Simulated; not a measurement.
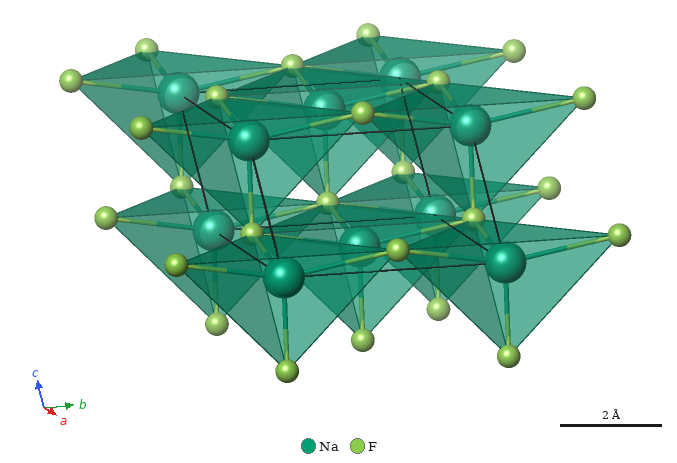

Structure drawing (polyhedral), viewed slightly off an axis. The frame is the conventional unit cell; atoms at its boundary are shown with their periodic copies. Some atoms of the next cells are drawn as well. Cell: a = 4.647 Å, b = 4.647 Å, c = 3.286 Å, α = 90.00°, β = 135.00°, γ = 90.00°.

- Its composition is NaF.
- Its lattice is base-centred monoclinic, its space group Cm (No. 8).
- The cell has 4 atoms, namely 2 Na, 2 F.
- The numbers of neighbours within bonding distance are Na 4 and F 4.

Its origin is a measured structure from the Crystallography Open Database. The cell was then strained or its atoms displaced on purpose. It was run through an electronic-structure code as a DFT input.

At this level of theory the cell isn't at rest (compressed, at 8 GPa and force components up to 2.2 eV/Å), so its distances can differ from those at equilibrium, the more so the softer the solid.

The PBEsol single point behind this (2 atoms in its input) took 6.9 s (wall time) on one thread (processor not recorded). The program was a development build.
